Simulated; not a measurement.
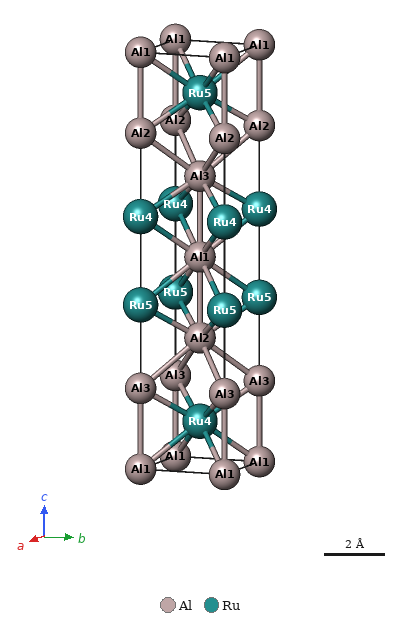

The input geometry of run A (ball-and-stick view of the cell 2 times as large as that of the calculation, set on its symmetry axes, seen slightly off an axis; atoms are numbered from 1 in the order of the input). An atom can appear more than once, as a periodic image.

**Two runs on Al$_{3}$Ru$_{2}$**

System: Al$_{3}$Ru$_{2}$ (5 atoms in the cell).
Method of run A: DFT r2SCAN, scalar-relativistic, plane waves, PAW, no spin polarisation.

The structure derives from a Materials Project entry. Text and figures count atoms from 1; the logs count them from 0 in places.

## Input, run A
```yaml
crystal:
  lattice:
    - [-1.538900875, 1.538900875, 7.14310203]
    - [1.538900875, -1.538900875, 7.14310203]
    - [1.538900875, 1.538900875, -7.14310203]
  atoms:
    - { symbol: Al, position: [0.0, 0.0, 0.0] }
    - { symbol: Al, position: [0.80618462, 0.80618462, 0.0] }
    - { symbol: Al, position: [0.19381538, 0.19381538, 0.0] }
    - { symbol: Ru, position: [0.60586857, 0.60586857, 0.0] }
    - { symbol: Ru, position: [0.39413143, 0.39413143, 0.0] }
basis:
  ecutwfc: 500
kpoints:
  mp_grid: { grid: [16, 16, 16] }
hamiltonian:
  xc: r2scan
scf:
  occupations: { method: gaussian, width: 0.1 }
output:
  forces: true
  stress: true
  eigenvalues: true
  populations: true
```

Command:
```bash
dft run input.yaml --threads 1 --pin off --max-ram 2560MiB --backend cpu --events-out ev --progress --plain --runs-dir out
```

Hardware: 1 thread of Intel Xeon @ 2.50GHz (Skylake/Cascade Lake), 189 GiB of memory available, shared host.

## Output, shortened to warnings, some set-up lines, iterations and results (run A)
```
Basis set: ecut = 500 eV, 1735 PW (Γ), FFT grids on a1+a3, a2+a3, a3, exchange–correlation on 96×96×240 points (64 copies of the dense FFT grid, shifted against one another)
Symmetry: 16 space group operations
k-points: 349 of 4096
Initial density: superposition of atomic densities (neutral atoms: chi_scale 0, normalization atom), corrected by the library's trained network
[...]
SCF iter   1: F=—  HF=-13406.448750 eV  |F-HF|=—  |Δ(HF+E_count)|=         —  Δρ=8.25e-3  dr2=5.27e-2  dr2_τ=6.14e-2  ethr=1.77e-3  ⟨swp⟩=6.6  Hψ=43109  notcnv=0
SCF iter   2: F=—  HF=-13406.490422 eV  |F-HF|=—  |Δ(HF+E_count)|=   4.17e-2  Δρ=5.24e-3  dr2=1.73e-2  dr2_τ=9.12e-4  ethr=1.29e-4  ⟨swp⟩=2.0  Hψ=17706  notcnv=0  defer=400
SCF iter   3: F=—  HF=-13406.486614 eV  |F-HF|=—  |Δ(HF+E_count)|=   3.81e-3  Δρ=1.55e-3  dr2=2.79e-3  dr2_τ=3.86e-4  ethr=4.22e-5  ⟨swp⟩=2.1  Hψ=15179  notcnv=0  defer=400
SCF iter   4: F=—  HF=-13406.486006 eV  |F-HF|=—  |Δ(HF+E_count)|=   6.08e-4  Δρ=4.46e-4  dr2=9.80e-5  dr2_τ=7.41e-6  ethr=6.80e-6  ⟨swp⟩=2.1  Hψ=12345  notcnv=0  defer=400
SCF iter   5: F=—  HF=-13406.485986 eV  |F-HF|=—  |Δ(HF+E_count)|=   2.04e-5  Δρ=9.76e-5  dr2=7.77e-6  dr2_τ=3.50e-7  ethr=2.39e-7  ⟨swp⟩=2.4  Hψ=13002  notcnv=0  defer=400
SCF iter   6: F=—  HF=-13406.485984 eV  |F-HF|=—  |Δ(HF+E_count)|=   2.06e-6  Δρ=3.03e-5  dr2=6.88e-7  dr2_τ=2.89e-8  ethr=1.90e-8  ⟨swp⟩=2.4  Hψ=13304  notcnv=0  defer=400
SCF iter   7: F=-13406.485983 eV  HF=-13406.485983 eV  |F-HF|=3.34e-9  |Δ(HF+E_count)|=   9.30e-8  Δρ=4.63e-6  dr2=1.28e-8  dr2_τ=4.75e-10  ethr=2.44e-10  ⟨swp⟩=8.5  Hψ=41751 …
SCF 1 converged in 7 iterations: F = -13406.485983 eV  dr2 = 1.28e-8
SCF converged after 7 iterations
Free energy (F): -13406.485983 eV
Harris-Foulkes:  -13406.485983 eV  (|F-HF|=3.34e-9)
Internal energy: -13406.480308 eV  (E = F + TS)
E sigma→0 (E₀):  -13406.483146 eV
Entropy (-TS):   -0.005676 eV (-1.135 meV/atom)
Fermi energy:    14.640753 eV
--- Per-component energies (eV) ---
  E_band       = -298.729919
  E_kinetic    = 1112.173731
  E_local      = -4084.228174  (includes V_loc(G=0)·N_el)
  E_nonlocal   = 716.689563
  E_hartree    = 1510.278949
  E_xc         = -484.056514
  E_vxc        = -636.110999  (∫ρ·V_xc dr)
  E_paw        = -8379.584695  (= ΣΔE_a)
  E_vpaw       = -470.348095  (= ΣTr[D̂ρ^β])
  E_aug_tail   = 0.000177  (compensation charges beyond the density's cutoff)
  E_vtau       = 42.536656  (kinetic-family band-sum trace: ∫τ·v_τ [+ j·A + Jᵃ·Aᵃ] dr)
  E_ewald      = -3796.951110
  E_core_change = -0.802235  (= ΣΔE_core)
  E_smearing   = -0.005676  (= −TS)
  E_closure    = -0.000000  (closes the sum)
  Σ components = -13406.485983   (vs F -13406.485983, Δ=0.00e0)
--- Forces (eV/Å), atoms counted from 1 ---
  atom   1  Al    -0.00000000     0.00000000     0.00000000
  atom   2  Al     0.00000000     0.00000000     0.00555793
  atom   3  Al     0.00000000     0.00000000    -0.00555793
  atom   4  Ru     0.00000000     0.00000000     0.00882085
  atom   5  Ru     0.00000000     0.00000000    -0.00882085
  max |Σ_I F_I| component: 5.20e-18 eV/Å
--- Stress (GPa, compression-positive) ---
       -0.169787       0.000000       0.000000
        0.000000      -0.169787      -0.000000
        0.000000       0.000000      -0.309744
  P = ⅓ Tr σ = -0.2164 GPa (-2.164 kbar)
--- Löwdin populations: 5 sites ---
  site symbol       q [e]
     0     Al      2.8954
     1     Al      2.8453
     2     Al      2.8453
     3     Ru     16.0793
     4     Ru     16.0793
  spilling = 0.006231 (of n_electrons = 41.000000)
```

The input of run B differs as follows (lines with − go, lines with + come):
```diff
-  mp_grid: { grid: [16, 16, 16] }
+  mp_grid: { grid: [8, 8, 8] }
-  populations: true
```

How does run B compare with run A?

The free energy of run B is 0.9 meV per atom higher, which measures how much it depends on this numerical setting. The largest force goes from 0.009 to 0.086 eV/Å. The number of SCF iterations is the same. The irreducible k-points go from 349 to 59. On the same kind of shared host run B took about 0.15 times as long.

## Output, shortened to warnings, some set-up lines, iterations and results (run B)
```
Basis set: ecut = 500 eV, 1735 PW (Γ), FFT grids on a1+a3, a2+a3, a3, exchange–correlation on 96×96×240 points (64 copies of the dense FFT grid, shifted against one another)
Symmetry: 16 space group operations
k-points: 59 of 512
Initial density: superposition of atomic densities (neutral atoms: chi_scale 0, normalization atom), corrected by the library's trained network
[...]
SCF iter   1: F=—  HF=-13406.446563 eV  |F-HF|=—  |Δ(HF+E_count)|=         —  Δρ=8.26e-3  dr2=6.11e-2  dr2_τ=6.02e-2  ethr=1.77e-3  ⟨swp⟩=6.5  Hψ=7234  notcnv=0
SCF iter   2: F=—  HF=-13406.485415 eV  |F-HF|=—  |Δ(HF+E_count)|=   3.89e-2  Δρ=5.15e-3  dr2=1.57e-2  dr2_τ=1.31e-3  ethr=1.49e-4  ⟨swp⟩=2.0  Hψ=2982  notcnv=0  defer=72
SCF iter   3: F=—  HF=-13406.482155 eV  |F-HF|=—  |Δ(HF+E_count)|=   3.26e-3  Δρ=1.84e-3  dr2=3.77e-3  dr2_τ=4.56e-4  ethr=3.84e-5  ⟨swp⟩=2.9  Hψ=2657  notcnv=0  defer=14
SCF iter   4: F=—  HF=-13406.481382 eV  |F-HF|=—  |Δ(HF+E_count)|=   7.73e-4  Δρ=4.66e-4  dr2=1.18e-4  dr2_τ=7.03e-6  ethr=9.20e-6  ⟨swp⟩=2.3  Hψ=2079  notcnv=0  defer=14
SCF iter   5: F=—  HF=-13406.481354 eV  |F-HF|=—  |Δ(HF+E_count)|=   2.75e-5  Δρ=1.14e-4  dr2=7.85e-6  dr2_τ=3.95e-7  ethr=2.87e-7  ⟨swp⟩=2.4  Hψ=2391  notcnv=0  defer=14
SCF iter   6: F=—  HF=-13406.481355 eV  |F-HF|=—  |Δ(HF+E_count)|=   5.69e-7  Δρ=2.95e-5  dr2=7.21e-7  dr2_τ=3.59e-8  ethr=1.91e-8  ⟨swp⟩=1.5  Hψ=1814  notcnv=0  defer=14
SCF iter   7: F=-13406.481355 eV  HF=-13406.481355 eV  |F-HF|=5.42e-9  |Δ(HF+E_count)|=   1.02e-7  Δρ=6.70e-6  dr2=2.76e-8  dr2_τ=8.89e-10  ethr=2.44e-10  ⟨swp⟩=5.5  Hψ=6021  …
SCF 1 converged in 7 iterations: F = -13406.481355 eV  dr2 = 2.76e-8
SCF converged after 7 iterations
Free energy (F): -13406.481355 eV
Harris-Foulkes:  -13406.481355 eV  (|F-HF|=5.42e-9)
Internal energy: -13406.474859 eV  (E = F + TS)
E sigma→0 (E₀):  -13406.478107 eV
Entropy (-TS):   -0.006495 eV (-1.299 meV/atom)
Fermi energy:    14.514457 eV
--- Per-component energies (eV) ---
  E_band       = -298.569604
  E_kinetic    = 1112.163562
  E_local      = -4084.365751  (includes V_loc(G=0)·N_el)
  E_nonlocal   = 716.675710
  E_hartree    = 1510.433455
  E_xc         = -484.051047
  E_vxc        = -636.114979  (∫ρ·V_xc dr)
  E_paw        = -8379.577621  (= ΣΔE_a)
  E_vpaw       = -470.341910  (= ΣTr[D̂ρ^β])
  E_aug_tail   = 0.000177  (compensation charges beyond the density's cutoff)
  E_vtau       = 42.542524  (kinetic-family band-sum trace: ∫τ·v_τ [+ j·A + Jᵃ·Aᵃ] dr)
  E_ewald      = -3796.951110
  E_core_change = -0.802235  (= ΣΔE_core)
  E_smearing   = -0.006495  (= −TS)
  E_closure    = -0.000000  (closes the sum)
  Σ components = -13406.481355   (vs F -13406.481355, Δ=0.00e0)
--- Forces (eV/Å), atoms counted from 1 ---
  atom   1  Al    -0.00000000     0.00000000    -0.00000000
  atom   2  Al     0.00000000     0.00000000     0.05678710
  atom   3  Al     0.00000000     0.00000000    -0.05678710
  atom   4  Ru    -0.00000000     0.00000000     0.08554882
  atom   5  Ru     0.00000000    -0.00000000    -0.08554882
  max |Σ_I F_I| component: 1.30e-18 eV/Å
--- Stress (GPa, compression-positive) ---
        0.039090       0.000000       0.000000
        0.000000       0.039090       0.000000
        0.000000       0.000000      -0.777064
  P = ⅓ Tr σ = -0.2330 GPa (-2.330 kbar)
```

## The two runs side by side

```csv
quantity,run A,run B
outcome,converged,converged
free energy per atom (eV),−2681.2972,−2681.2963
"energy per atom, smearing taken to zero (eV)",−2681.2966,−2681.2956
gap on the mesh (eV),0.00,0.00
pressure (GPa),−0.22,−0.23
largest force (eV/Å),0.009,0.086
SCF iterations,7,7
irreducible k-points,349,59
plane waves at Γ,1735,1735
wall time (shared host),3 min,27 s
```
